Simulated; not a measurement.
# Run report: Cs8HCl8, nudged elastic band (part 3 of 3)

Cs8HCl8 (defect cell, 17 atoms in the cell); DFT PBE, scalar-relativistic, plane waves, PAW, spin-polarised; cutoff 420 eV, 2×2×2 k-mesh, Gaussian smearing of 0.02 eV, collinear spins. The structure derives from a Materials Project entry. It belongs to a series of runs on one base structure; here: climbing-image band for the jump of H by 2.66 A.

Geometry of the input (Å; fractional positions):
```
0.0000  -8.4059  0.0000
0.0000  -4.2029  -8.4059
8.4059  -4.2029  0.0000
Cs 0.4971  0.0010  0.0007
Cs 1.0027  0.0012  0.0011
Cs 0.2534  0.4987  0.0011
Cs 0.7480  0.4988  0.0007
Cs 0.2502  0.0026  0.4986
Cs 0.5028  0.4974  0.4986
Cs 0.7464  0.0029  0.4993
Cs -0.0008  0.4971  0.4993
Cl 0.5006  0.2500  0.2479
Cl 0.0006  0.2499  0.2480
Cl 0.2529  0.7500  0.2445
Cl 0.7368  0.7501  0.2759
Cl 0.2479  0.2518  0.7521
Cl 0.4964  0.7500  0.7561
Cl 0.7498  0.2481  0.7522
Cl 0.0166  0.7501  0.7150
H  -0.1133  0.7501  -0.0261
```

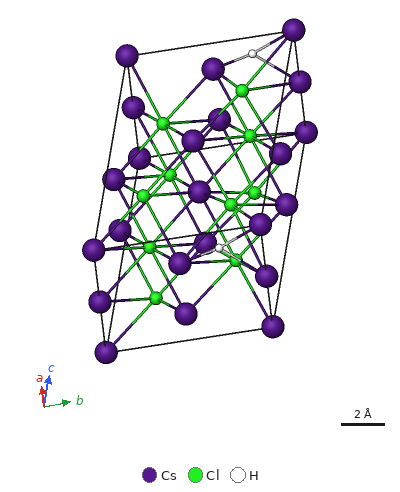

**Figure 1.** The input geometry (ball-and-stick view of the cell of the calculation, seen at an oblique angle).

Output, continued
```
  k-point 1 ↑: bands = ["-16.8657", "-16.8638", "-16.8069", "-16.8049", "-16.7076", "-16.7006", "-16.6415", "-16.6399", "-10.2163", "-9.6511", "-9.5317", "-9.5177", "-9.4830", "-9.4800", "-9.4101", "-9.4071", "-4.0331", "-4.0269", "-4.0026", "-3.9638", "-3.9503", "-3.9455", "-3.9399", "-3.8820", "-3.7447", "-3.7290", "-3.7235", "-3.6871", "-3.6077", "-3.5805", "-3.5288", "-3.4948", "-3.3630", "-3.3591", "-3.3325", "-3.3155", "-3.2302", "-3.2219", "-3.1833", "-3.1622", "0.0700", "1.5564", "1.5676", "1.8211", "1.8229", "1.8467", "1.9110", "1.9181", "1.9450", "1.9518", "1.9704", "2.0140", "2.1888", "2.1976", "2.2513", "2.2783", "2.2848", "2.3756", "2.4181", "2.4356", "2.4671", "2.4743", "2.5125", "2.5148", "4.3784", "8.3458", "8.4114", "8.7052", "8.7482", "8.8460", "8.9111", "8.9450", "9.1958", "9.2229", "9.2990", "9.3327", "9.3967", "9.4247", "9.5397", "9.7260", "9.8529", "9.9909"]
  k-point 2 ↑: bands = ["-16.8657", "-16.8638", "-16.8069", "-16.8049", "-16.7076", "-16.7006", "-16.6415", "-16.6399", "-10.2163", "-9.6511", "-9.5317", "-9.5177", "-9.4830", "-9.4800", "-9.4101", "-9.4071", "-4.0331", "-4.0269", "-4.0026", "-3.9638", "-3.9503", "-3.9455", "-3.9399", "-3.8820", "-3.7447", "-3.7290", "-3.7235", "-3.6871", "-3.6077", "-3.5805", "-3.5288", "-3.4948", "-3.3630", "-3.3591", "-3.3325", "-3.3155", "-3.2302", "-3.2219", "-3.1833", "-3.1622", "0.0700", "1.5564", "1.5676", "1.8211", "1.8229", "1.8467", "1.9110", "1.9181", "1.9450", "1.9518", "1.9704", "2.0140", "2.1888", "2.1976", "2.2513", "2.2783", "2.2848", "2.3756", "2.4181", "2.4356", "2.4671", "2.4743", "2.5125", "2.5148", "4.3784", "8.3458", "8.4114", "8.7052", "8.7482", "8.8460", "8.9111", "8.9450", "9.1958", "9.2229", "9.2990", "9.3327", "9.3967", "9.4247", "9.5397", "9.7260", "9.8529", "9.9909"]
  k-point 7 ↓: bands = ["-16.8427", "-16.8393", "-16.8315", "-16.8275", "-16.6754", "-16.6737", "-16.6602", "-16.6427", "-9.9815", "-9.6400", "-9.5347", "-9.5139", "-9.4642", "-9.4471", "-9.4368", "-9.4181", "-3.9105", "-3.8885", "-3.8802", "-3.8801", "-3.8695", "-3.8637", "-3.8531", "-3.8333", "-3.7282", "-3.7099", "-3.6997", "-3.6879", "-3.6509", "-3.6023", "-3.4966", "-3.4498", "-3.4085", "-3.4006", "-3.3982", "-3.3815", "-3.3585", "-3.3341", "-3.3317", "-3.3283", "0.9305", "1.6587", "1.6953", "1.8820", "1.8857", "1.9377", "1.9548", "1.9714", "1.9901", "2.0321", "2.0704", "2.0925", "2.1666", "2.1774", "2.2002", "2.2176", "2.2912", "2.3352", "2.3740", "2.3922", "2.4234", "2.4239", "2.4446", "2.4457", "6.3344", "8.8578", "8.8941", "8.9016", "9.1427", "9.1820", "9.2182", "9.2374", "9.2520", "9.5192", "9.5339", "9.5441", "9.5779", "9.5904", "9.6377", "9.7662", "9.9774", "10.1441"]
this run last wrote the band of iteration 7 to [file]
--- NEB band (7 images, 7 band iterations, 282 SCF iterations, 28 more in tests of the images' electronic states and relaxations of end points) ---
  forward barrier  = 0.072718 eV
  backward barrier = 0.072718 eV
  lagrangian_above_aufbau_ev (what the smearing adds, to first order; not taken off the barriers): saddle image +0.000000 eV, end points +0.000000 and +0.000000 eV
  climbing image's point = of an order that was not read
  energies are F+E_penalty+E_count in eV, relative to image 0
  image     s (Å)  Δ vs image 0  max|band force component| (eV/Å)     M (μB)  M_abs (μB)
      0    0.0000      0.000000                                 —    +1.0000      1.0506
      1    0.4919      0.014874                          1.685e-2    +1.0000      1.0487
      2    0.9838      0.051718                          7.586e-3    +1.0000      1.0476
  *   3    1.4754      0.072718                          9.647e-3    +1.0000      1.0480
      4    1.9670      0.051718                          7.586e-3    +1.0000      1.0476
      5    2.4589      0.014874                          1.685e-2    +1.0000      1.0487
      6    2.9508     -0.000000                                 —    +1.0000      1.0506
  climbing-image geometry (image 3):
  cell:  # Å, volume = 593.9449 Å³
    - [0.0, -8.405858077, 0.0]
    - [0.0, -4.2029290385, -8.405858077]
    - [8.405858077, -4.2029290385, 0.0]
  atoms:
    - { symbol: Cs, position: [0.4716069638645912, 0.016503089672628413, 0.01650309030280113] }
    - { symbol: Cs, position: [0.9950417668057097, 0.01665878592134058, 0.01665878374133203] }
    - { symbol: Cs, position: [0.2500619520759545, 0.508777892829624, -0.00624954856002627] }
    - { symbol: Cs, position: [0.7467306001119616, 0.5087055093805963, -0.006243286933299303] }
    - { symbol: Cs, position: [0.2500619511078191, -0.006249545054544696, 0.5087778919205934] }
    - { symbol: Cs, position: [0.5161631278459204, 0.4891478839374763, 0.4891478846996827] }
    - { symbol: Cs, position: [0.7467305976942333, -0.006243285479922371, 0.5087055103890089] }
    - { symbol: Cs, position: [0.004967796205520181, 0.4891085099656067, 0.48910851144782036] }
    - { symbol: Cl, position: [0.49827055845744894, 0.25147319171277177, 0.25147319005993257] }
    - { symbol: Cl, position: [-0.003240720433287214, 0.25304177395276506, 0.2530417645234729] }
    - { symbol: Cl, position: [0.2505192222778585, 0.7516943466506496, 0.246722292314368] }
    - { symbol: Cl, position: [0.7497516488739877, 0.7495341029091983, 0.2503389645581263] }
    - { symbol: Cl, position: [0.2505192245488479, 0.24672228758721065, 0.7516943440410616] }
    - { symbol: Cl, position: [0.4978180012855547, 0.751840785252006, 0.7518407870993623] }
    - { symbol: Cl, position: [0.7497516490065761, 0.25033896154235574, 0.7495341022810692] }
    - { symbol: Cl, position: [0.03895709297363226, 0.7105776700219953, 0.7105776649380672] }
    - { symbol: H, position: [-0.1255207140023289, 0.8756191706482421, -0.12438081537337345] }
```

The last band as extended XYZ (Å, eV, eV/Å)
```
17
Lattice="0.0000 -8.4059 0.0000 0.0000 -4.2029 -8.4059 8.4059 -4.2029 0.0000" Properties=species:S:1:pos:R:3:forces:R:3 image=0 energy=-54046.51282
Cs    0.0055   -4.1856   -0.0081    0.0035   0.0092  -0.0151
Cs    0.0092   -8.4379   -0.0099    0.0001   0.0046  -0.0090
Cs    0.0095   -4.2308   -4.1917    0.0000   0.0011   0.0086
Cs    0.0058   -8.3867   -4.1929    0.0031   0.0098   0.0135
Cs    4.1911   -4.2098   -0.0222    0.0002  -0.0005  -0.0057
Cs    4.1911   -8.4123   -4.1808    0.0003  -0.0008   0.0055
Cs    4.1972   -8.3851   -0.0243   -0.0055  -0.0016  -0.0048
Cs    4.1974   -4.1817   -4.1787   -0.0055  -0.0020   0.0046
Cl    2.0838   -6.3010   -2.1017    0.0060  -0.0013   0.0004
Cl    2.0844   -2.0975   -2.1007    0.0055  -0.0023  -0.0010
Cl    2.0550   -6.3054   -6.3042    0.0023   0.0010   0.0004
Cl    2.3192  -10.5054   -6.3049   -0.0037  -0.0017   0.0010
Cl    6.3220   -6.3036   -2.1168   -0.0062  -0.0006   0.0001
Cl    6.3553  -10.5023   -6.3042   -0.0054  -0.0015   0.0005
Cl    6.3226  -10.5070   -2.0858   -0.0068   0.0002  -0.0005
Cl    6.0099   -6.2970   -6.3050    0.0178  -0.0025   0.0009
H    -0.2195   -2.0901   -6.3051   -0.0059  -0.0112   0.0007
17
Lattice="0.0000 -8.4059 0.0000 0.0000 -4.2029 -8.4059 8.4059 -4.2029 0.0000" Properties=species:S:1:pos:R:3:forces:R:3 image=1 energy=-54046.49795
Cs    0.0542   -4.1450   -0.1130   -0.0105  -0.0075   0.0180
Cs    0.0545   -8.4582   -0.1142   -0.0105   0.0061   0.0182
Cs   -0.0127   -4.2049   -4.2790    0.0016   0.0008   0.0002
Cs   -0.0125   -8.3984   -4.2788    0.0014  -0.0013  -0.0001
Cs    4.2158   -4.2245    0.0348   -0.0074   0.0010  -0.0059
Cs    4.1627   -8.4343   -4.1160    0.0023   0.0021  -0.0078
Cs    4.2154   -8.3805    0.0350   -0.0073  -0.0005  -0.0060
Cs    4.1623   -4.1704   -4.1162    0.0024  -0.0017  -0.0076
Cl    2.0941   -6.3023   -2.1108   -0.0037   0.0002  -0.0035
Cl    2.1038   -2.0994   -2.1064   -0.0033   0.0001  -0.0028
Cl    2.0502   -6.3016   -6.3195   -0.0030  -0.0002  -0.0022
Cl    2.2713  -10.5046   -6.2673    0.0071   0.0000  -0.0015
Cl    6.3220   -6.3020   -2.1093   -0.0040  -0.0001  -0.0054
Cl    6.3488  -10.5051   -6.3150    0.0000   0.0000  -0.0024
Cl    6.3227  -10.5049   -2.0616   -0.0006   0.0000  -0.0059
Cl    5.9451   -6.3022   -6.1731    0.0003   0.0002  -0.0179
H    -0.4598   -2.1011   -6.6278    0.0351   0.0010   0.0326
17
Lattice="0.0000 -8.4059 0.0000 0.0000 -4.2029 -8.4059 8.4059 -4.2029 0.0000" Properties=species:S:1:pos:R:3:forces:R:3 image=2 energy=-54046.46111
Cs    0.1041   -4.1158   -0.1421   -0.0096  -0.0032  -0.0017
Cs    0.1049   -8.4906   -0.1434   -0.0100   0.0030  -0.0015
Cs   -0.0364   -4.2035   -4.2954    0.0009   0.0003  -0.0023
Cs   -0.0364   -8.3996   -4.2950    0.0009  -0.0002  -0.0024
Cs    4.2464   -4.2228    0.0528   -0.0095  -0.0012  -0.0033
Cs    4.1339   -8.4465   -4.1021    0.0005   0.0004  -0.0030
Cs    4.2461   -8.3806    0.0528   -0.0094   0.0014  -0.0034
Cs    4.1336   -4.1572   -4.1020    0.0004  -0.0004  -0.0030
Cl    2.1057   -6.3022   -2.1155   -0.0037   0.0000  -0.0030
Cl    2.1220   -2.0996   -2.1183   -0.0015   0.0000  -0.0028
Cl    2.0579   -6.3020   -6.3197   -0.0050  -0.0001  -0.0016
Cl    2.1848  -10.5046   -6.2759    0.0083   0.0000   0.0017
Cl    6.3209   -6.3022   -2.0926   -0.0046  -0.0001  -0.0064
Cl    6.3336  -10.5046   -6.3155   -0.0010   0.0000  -0.0010
Cl    6.3197  -10.5049   -2.0655    0.0001   0.0000   0.0031
Cl    5.9279   -6.3009   -6.0589   -0.0091  -0.0001  -0.0156
H    -0.7322   -2.1018   -7.0034    0.0522   0.0002   0.0462
17
Lattice="0.0000 -8.4059 0.0000 0.0000 -4.2029 -8.4059 8.4059 -4.2029 0.0000" Properties=species:S:1:pos:R:3:forces:R:3 image=3 energy=-54046.44011
Cs    0.1387   -4.1030   -0.1387   -0.0017  -0.0001   0.0017
Cs    0.1400   -8.5042   -0.1400   -0.0021  -0.0002   0.0021
Cs   -0.0525   -4.2141   -4.2767    0.0016  -0.0011   0.0036
Cs   -0.0525   -8.3887   -4.2761    0.0016   0.0012   0.0035
Cs    4.2767   -4.2141    0.0525   -0.0036  -0.0011  -0.0016
Cs    4.1117   -8.4505   -4.1117    0.0003  -0.0009  -0.0003
Cs    4.2761   -8.3887    0.0525   -0.0035   0.0012  -0.0016
Cs    4.1114   -4.1531   -4.1114    0.0002   0.0009  -0.0002
Cl    2.1138   -6.3022   -2.1138    0.0004   0.0000  -0.0004
Cl    2.1270   -2.0998   -2.1270    0.0034   0.0000  -0.0034
Cl    2.0739   -6.3021   -6.3186    0.0007  -0.0001   0.0017
Cl    2.1043  -10.5047   -6.3005   -0.0005   0.0000   0.0004
Cl    6.3186   -6.3021   -2.0739   -0.0017  -0.0001  -0.0007
Cl    6.3199  -10.5045   -6.3199   -0.0011   0.0000   0.0011
Cl    6.3005  -10.5047   -2.1043   -0.0004   0.0000   0.0005
Cl    5.9730   -6.3005   -5.9730   -0.0033  -0.0001   0.0033
H    -1.0455   -2.1023   -7.3603    0.0096   0.0002  -0.0096
17
Lattice="0.0000 -8.4059 0.0000 0.0000 -4.2029 -8.4059 8.4059 -4.2029 0.0000" Properties=species:S:1:pos:R:3:forces:R:3 image=4 energy=-54046.46111
Cs    0.1421   -4.1158   -0.1041    0.0017  -0.0032   0.0096
Cs    0.1434   -8.4906   -0.1049    0.0015   0.0030   0.0100
Cs   -0.0528   -4.2228   -4.2464    0.0033  -0.0012   0.0095
Cs   -0.0528   -8.3806   -4.2461    0.0034   0.0014   0.0094
Cs    4.2954   -4.2035    0.0364    0.0023   0.0003  -0.0009
Cs    4.1021   -8.4465   -4.1339    0.0030   0.0004  -0.0005
Cs    4.2950   -8.3996    0.0364    0.0024  -0.0002  -0.0009
Cs    4.1020   -4.1572   -4.1336    0.0030  -0.0004  -0.0004
Cl    2.1155   -6.3022   -2.1057    0.0030   0.0000   0.0037
Cl    2.1183   -2.0996   -2.1220    0.0028   0.0000   0.0015
Cl    2.0926   -6.3022   -6.3209    0.0064  -0.0001   0.0046
Cl    2.0655  -10.5049   -6.3197   -0.0031   0.0000  -0.0001
Cl    6.3197   -6.3020   -2.0579    0.0016  -0.0001   0.0050
Cl    6.3155  -10.5046   -6.3336    0.0010   0.0000   0.0010
Cl    6.2759  -10.5046   -2.1848   -0.0017   0.0000  -0.0083
Cl    6.0589   -6.3009   -5.9279    0.0156  -0.0001   0.0091
H    -1.4025   -2.1018   -7.6736   -0.0462   0.0002  -0.0522
17
Lattice="0.0000 -8.4059 0.0000 0.0000 -4.2029 -8.4059 8.4059 -4.2029 0.0000" Properties=species:S:1:pos:R:3:forces:R:3 image=5 energy=-54046.49795
Cs    0.1130   -4.1450   -0.0542   -0.0180  -0.0075   0.0105
Cs    0.1142   -8.4582   -0.0545   -0.0182   0.0061   0.0105
Cs   -0.0348   -4.2245   -4.2158    0.0059   0.0010   0.0074
Cs   -0.0350   -8.3805   -4.2154    0.0060  -0.0005   0.0073
Cs    4.2790   -4.2049    0.0127   -0.0002   0.0008  -0.0016
Cs    4.1160   -8.4343   -4.1627    0.0078   0.0021  -0.0023
Cs    4.2788   -8.3984    0.0125    0.0001  -0.0013  -0.0014
Cs    4.1162   -4.1704   -4.1623    0.0076  -0.0017  -0.0024
Cl    2.1108   -6.3023   -2.0941    0.0035   0.0002   0.0037
Cl    2.1064   -2.0994   -2.1038    0.0028   0.0001   0.0033
Cl    2.1093   -6.3020   -6.3220    0.0054  -0.0001   0.0040
Cl    2.0616  -10.5049   -6.3227    0.0059   0.0000   0.0006
Cl    6.3195   -6.3016   -2.0502    0.0022  -0.0002   0.0030
Cl    6.3150  -10.5051   -6.3488    0.0024   0.0000   0.0000
Cl    6.2673  -10.5046   -2.2713    0.0015   0.0000  -0.0071
Cl    6.1732   -6.3022   -5.9451    0.0179   0.0002  -0.0003
H    -1.7781   -2.1011   -7.9461   -0.0326   0.0010  -0.0351
17
Lattice="0.0000 -8.4059 0.0000 0.0000 -4.2029 -8.4059 8.4059 -4.2029 0.0000" Properties=species:S:1:pos:R:3:forces:R:3 image=6 energy=-54046.51282
Cs    0.0081   -4.1856   -0.0055    0.0151   0.0092  -0.0035
Cs    0.0099   -8.4379   -0.0092    0.0090   0.0046  -0.0001
Cs    0.0222   -4.2098   -4.1911    0.0057  -0.0005  -0.0002
Cs    0.0243   -8.3851   -4.1972    0.0048  -0.0016   0.0055
Cs    4.1917   -4.2308   -0.0095   -0.0086   0.0011   0.0000
Cs    4.1808   -8.4123   -4.1911   -0.0055  -0.0008  -0.0003
Cs    4.1929   -8.3867   -0.0058   -0.0135   0.0098  -0.0031
Cs    4.1787   -4.1817   -4.1974   -0.0046  -0.0020   0.0055
Cl    2.1017   -6.3010   -2.0838   -0.0004  -0.0013  -0.0060
Cl    2.1007   -2.0975   -2.0844    0.0010  -0.0023  -0.0055
Cl    2.1168   -6.3036   -6.3220   -0.0001  -0.0006   0.0062
Cl    2.0858  -10.5070   -6.3226    0.0005   0.0002   0.0068
Cl    6.3042   -6.3054   -2.0550   -0.0004   0.0010  -0.0023
Cl    6.3042  -10.5023   -6.3553   -0.0005  -0.0015   0.0053
Cl    6.3049  -10.5054   -2.3192   -0.0010  -0.0017   0.0037
Cl    6.3050   -6.2970   -6.0099   -0.0009  -0.0025  -0.0178
H    -2.1008   -2.0901   -8.1864   -0.0007  -0.0112   0.0059
```

The PBE path search behind this (17 atoms in its input) took 8.8 min (wall time) on 4 threads of Intel Xeon Platinum 8259CL (Skylake/Cascade Lake), with a peak memory of 3.6 GiB. The command was `dft run input.yaml --threads 4 --pin off --max-ram 8192MiB --backend cpu --events-out ev --progress --plain --runs-dir out`. The host was shared, and the program was a development build.
